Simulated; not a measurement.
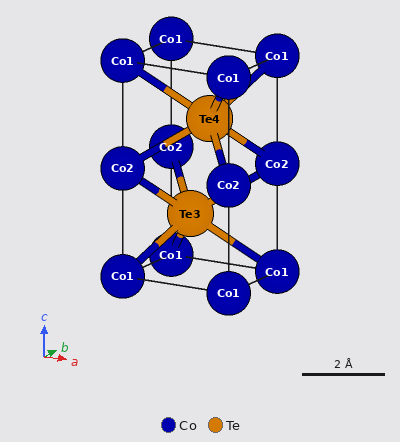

*The input geometry (ball-and-stick view of the cell of the calculation, seen slightly off an axis; atoms are numbered from 1 in the order of the input). An atom can appear more than once, as a periodic image.*

## CoTe: single-point calculation

- system: CoTe (4 atoms in the cell)
- method: DFT PBEsol, scalar-relativistic, plane waves, PAW, no spin polarisation

The structure derives from an entry of the Crystallography Open Database. It belongs to a series of runs on one base structure; here: no spin polarisation. Figures and captions count atoms from 1; the log counts them from 0 in places.

Output:
```
Engine: dft, x86_64-unknown-linux-gnu
Pseudopotentials: kind: paw
Pseudopotential: Co, paw, valence charge 17, recommended cutoff 420 eV (normal), Co.paw
Pseudopotential: Te, paw, valence charge 16, recommended cutoff 420 eV (normal), Te.paw
Functional definition: PBEsol
  exchange = pbesol_x
  correlation = pbesol_c
Crystal: 4 atoms, lattice volume = 70.097 Å³
Basis set: ecut = 420 eV, 1397 PW (Γ), exchange–correlation on 54×54×72 points (8 copies of the dense FFT grid, shifted against one another)
Bands: 40, of which v1, the nominal top of the filled ones, is band 33 counted from 1 (32 counted from 0)
Symmetry: 24 space group operations
Space group: P63/mmc (ITA 194), of the structure as read, at distance tolerance 4.1e-5 Å
k-points: 95 of 1152
Non-local potential: Co, projectors of the file, l = 0: 3, l = 1: 2, l = 2: 3, l = 3: 1
Non-local potential: Te, projectors of the file, l = 0: 2, l = 1: 2, l = 2: 2, l = 3: 2
PAW form: soft (Blöchl's): semilocal exchange-correlation on the pseudo side does not see the compensation charge
PAW frozen core: Co, regenerated for the run's functional, and the local potential with it (the file was generated under x = pbe(κ = 0.804, μ = 0.2195149727645171), c = pbe(β = 0.06672455060314922))
PAW frozen core: Te, regenerated for the run's functional, and the local potential with it (the file was generated under x = pbe(κ = 0.804, μ = 0.2195149727645171), c = pbe(β = 0.06672455060314922))
PAW one-centre angular grid: Co, 590 points (default); XC on 64 Gauss nodes
PAW one-centre angular grid: Te, 590 points (default); XC on 64 Gauss nodes
Initial density: superposition of atomic densities (neutral atoms: chi_scale 0, normalization atom), corrected by the library's trained network
Initial wavefunctions: pseudopotential atomic-orbital guess
Functional: x = pbesol(κ = 0.804, μ = 0.12345679012345678), c = pbesol(β = 0.046)
SCF iter   1: F=—  HF=-23989.411511 eV  |F-HF|=—  |Δ(HF+E_count)|=         —  Δρ=1.92e-2  dr2=1.67e-1  ethr=1.77e-3  ⟨swp⟩=6.0  Hψ=14440  notcnv=0
preconditioner: auto → Kerker (q_TF=auto, 2.701 Å⁻¹)  [metal: Δε(μ)=0.012 eV  Ē_g=7.444 eV  σ=0.100 eV  W_gap=0.07  n_scr=22 (ndim 8)  ℏωp=24.3 eV  f_vac=0.006  D(μ)=3.74/eV (n_scr^D=34)]
SCF iter   2: F=—  HF=-23989.394525 eV  |F-HF|=—  |Δ(HF+E_count)|=   1.70e-2  Δρ=6.20e-3  dr2=2.12e-2  ethr=2.53e-4  ⟨swp⟩=2.0  Hψ=4968  notcnv=0  defer=120
SCF iter   3: F=—  HF=-23989.392500 eV  |F-HF|=—  |Δ(HF+E_count)|=   2.03e-3  Δρ=1.32e-3  dr2=1.51e-3  ethr=3.21e-5  ⟨swp⟩=1.3  Hψ=3695  notcnv=0  defer=120
SCF iter   4: F=—  HF=-23989.392335 eV  |F-HF|=—  |Δ(HF+E_count)|=   1.65e-4  Δρ=2.80e-4  dr2=3.25e-5  ethr=2.29e-6  ⟨swp⟩=2.0  Hψ=4338  notcnv=0  defer=120
SCF iter   5: F=—  HF=-23989.392281 eV  |F-HF|=—  |Δ(HF+E_count)|=   5.35e-5  Δρ=1.06e-4  dr2=9.21e-6  ethr=4.92e-8  ⟨swp⟩=2.0  Hψ=6747  notcnv=0  defer=120
SCF iter   6: F=—  HF=-23989.392280 eV  |F-HF|=—  |Δ(HF+E_count)|=   8.16e-7  Δρ=4.62e-5  dr2=1.62e-6  ethr=1.40e-8  ⟨swp⟩=2.1  Hψ=5782  notcnv=0  defer=120
SCF iter   7: F=—  HF=-23989.392280 eV  |F-HF|=—  |Δ(HF+E_count)|=   9.01e-8  Δρ=1.69e-5  dr2=1.43e-7  ethr=2.45e-9  ⟨swp⟩=2.1  Hψ=5047  notcnv=0  defer=120
SCF iter   8: F=-23989.392280 eV  HF=-23989.392280 eV  |F-HF|=1.11e-8  |Δ(HF+E_count)|=  6.08e-10  Δρ=7.58e-6  dr2=2.68e-8  ethr=1.52e-10  ⟨swp⟩=8.1  Hψ=14432  notcnv=0
SCF 1 converged in 8 iterations: F = -23989.392280 eV  dr2 = 2.68e-8
  greatest PAW one-centre occupation: 1.001 electrons in one spin orbital (limit 2), on the Co atom at site 1 (counted from 0), in its partial waves of l = 1
SCF converged after 8 iterations
Free energy (F): -23989.392280 eV
Harris-Foulkes:  -23989.392280 eV  (|F-HF|=1.11e-8)
Internal energy: -23989.373805 eV  (E = F + TS)
E sigma→0 (E₀):  -23989.383042 eV
Entropy (-TS):   -0.018476 eV (-4.619 meV/atom)
Fermi energy:    15.597328 eV
--- Per-component energies (eV) ---
  E_band       = -912.872788
  E_kinetic    = 1275.960702
  E_local      = -8658.424947  (includes V_loc(G=0)·N_el)
  E_nonlocal   = 311.875878
  E_hartree    = 4265.979248
  E_xc         = -562.893524
  E_vxc        = -618.492455  (∫ρ·V_xc dr)
  E_paw        = -12146.805400  (= ΣΔE_a)
  E_vpaw       = -1755.740983  (= ΣTr[D̂ρ^β])
  E_aug_tail   = -0.000243  (compensation charges beyond the density's cutoff)
  E_ewald      = -8476.191987
  E_core_change = 1.126469  (= ΣΔE_core)
  E_smearing   = -0.018476  (= −TS)
  E_closure    = 0.000000  (closes the sum)
  Σ components = -23989.392280   (vs F -23989.392280, Δ=0.00e0)
--- Forces (eV/Å), atoms counted from 1 ---
  atom   1  Co     0.00000000    -0.00000000     0.00000000
  atom   2  Co     0.00000000     0.00000000     0.00000000
  atom   3  Te     0.00000000    -0.00000000    -0.00000000
  atom   4  Te    -0.00000000     0.00000000     0.00000000
  max |Σ_I F_I| component: 5.78e-19 eV/Å
--- Stress (GPa, compression-positive) ---
       -4.860667      -0.000000       0.000000
        0.000000      -4.860667      -0.000000
        0.000000      -0.000000      -7.213646
  P = ⅓ Tr σ = -5.6450 GPa (-56.450 kbar)
--- Band table (eV; the first three rows and the last of 95) ---
  k-point 0: bands = ["-78.6510", "-78.6437", "-42.2108", "-42.1267", "-42.1007", "-42.1007", "-42.0926", "-42.0926", "-22.0921", "-22.0921", "-22.0831", "-22.0812", "-22.0703", "-22.0703", "-22.0689", "-22.0689", "-22.0679", "-22.0679", "1.0104", "4.2381", "8.3641", "11.2995", "11.2995", "12.9334", "13.5967", "13.5967", "14.0176", "14.0176", "14.7580", "14.7580", "14.8955", "14.8955", "16.0821", "16.9091", "17.7776", "17.7776", "17.9868", "20.2190", "21.0040", "21.0040"]
  k-point 1: bands = ["-78.6507", "-78.6440", "-42.2076", "-42.1299", "-42.1004", "-42.1004", "-42.0929", "-42.0929", "-22.0915", "-22.0915", "-22.0830", "-22.0813", "-22.0726", "-22.0726", "-22.0677", "-22.0677", "-22.0674", "-22.0674", "1.0844", "3.9803", "8.7301", "11.3570", "11.3570", "12.9678", "13.6327", "13.6327", "13.6951", "13.6951", "14.6571", "14.6571", "15.2898", "15.2898", "15.9115", "16.4760", "17.7379", "17.7379", "18.1881", "20.4613", "20.9666", "20.9666"]
  k-point 2: bands = ["-78.6499", "-78.6448", "-42.1985", "-42.1391", "-42.0995", "-42.0995", "-42.0938", "-42.0938", "-22.0898", "-22.0898", "-22.0828", "-22.0815", "-22.0761", "-22.0761", "-22.0671", "-22.0671", "-22.0661", "-22.0661", "1.3049", "3.4002", "9.6255", "11.5274", "11.5274", "13.0130", "13.1596", "13.1596", "13.7373", "13.7373", "14.5122", "14.5122", "15.5243", "15.5695", "15.8876", "15.8876", "17.6087", "17.6087", "18.6875", "20.8195", "20.9126", "20.9126"]
  k-point 94: bands = ["-78.6473", "-78.6473", "-42.1687", "-42.1687", "-42.0975", "-42.0975", "-42.0973", "-42.0973", "-22.0894", "-22.0894", "-22.0829", "-22.0829", "-22.0714", "-22.0714", "-22.0647", "-22.0647", "-22.0646", "-22.0646", "3.6461", "3.6461", "9.2137", "9.2137", "9.7535", "9.7535", "12.5824", "12.5824", "14.1273", "14.1273", "14.2438", "14.2438", "14.7633", "14.7633", "14.9272", "14.9272", "18.1736", "18.1736", "21.2140", "21.2140", "22.0275", "22.0275"]
```

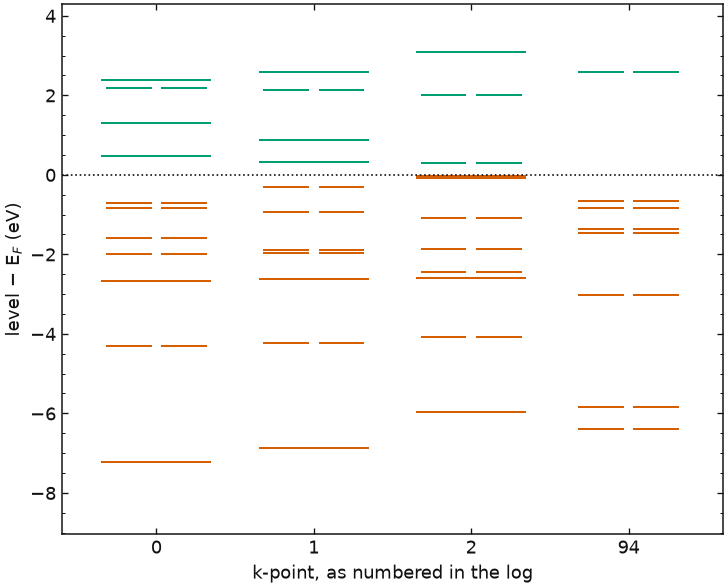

*Kohn–Sham levels near the Fermi level (dotted) at the few k-points that the log prints; levels within 0.02 eV of each other stand side by side.*

The system is metallic on the full mesh.

The run was set up as follows.

Input file:
```yaml
crystal:
  lattice:
    - [3.8859979566, 0.0, 0.0]
    - [-1.9429989783, 3.3653729494, 0.0]
    - [0.0, 0.0, 5.36]
  atoms:
    - { symbol: Co, position: [0.0, 0.0, 0.0] }
    - { symbol: Co, position: [0.0, 0.0, 0.5] }
    - { symbol: Te, position: [0.3333333333, 0.6666666667, 0.25] }
    - { symbol: Te, position: [0.6666666667, 0.3333333333, 0.75] }
basis:
  ecutwfc: 420
kpoints:
  mp_grid: { grid: [12, 12, 8] }
hamiltonian:
  xc: pbesol
scf:
  occupations: { method: gaussian, width: 0.1 }
  lower_state_search: "off"
output:
  forces: true
  stress: true
  eigenvalues: true
```

Launch command:
```bash
dft run input.yaml --threads 1 --pin off --max-ram 2560MiB --backend cpu --events-out ev --progress --plain --runs-dir out
```

Results in brief:

```json
{"quantity": "outcome", "value": "converged"}
{"quantity": "space group (tolerance 0.01 Å)", "value": "P6₃/mmc (194)"}
{"quantity": "electrons treated", "value": "66"}
{"quantity": "free energy", "value": "−23989.3923 eV"}
{"quantity": "Fermi energy", "value": "15.597 eV"}
{"quantity": "gap on the k-point mesh", "value": "none (metallic)"}
{"quantity": "pressure", "value": "−5.64 GPa"}
{"quantity": "largest force (length of the vector)", "value": "under 0.001 eV/Å"}
{"quantity": "hardware", "value": "1 thread of AMD EPYC (Zen 3), 24 GiB of memory available, shared host"}
{"quantity": "wall time", "value": "9.2 s"}
{"quantity": "peak memory", "value": "0.54 GiB"}
```

Remarks:

The run has no spin polarisation, so a magnetic state may lie lower. The cell is under a tension of 5.6 GPa at this level, so it is not at its equilibrium volume.
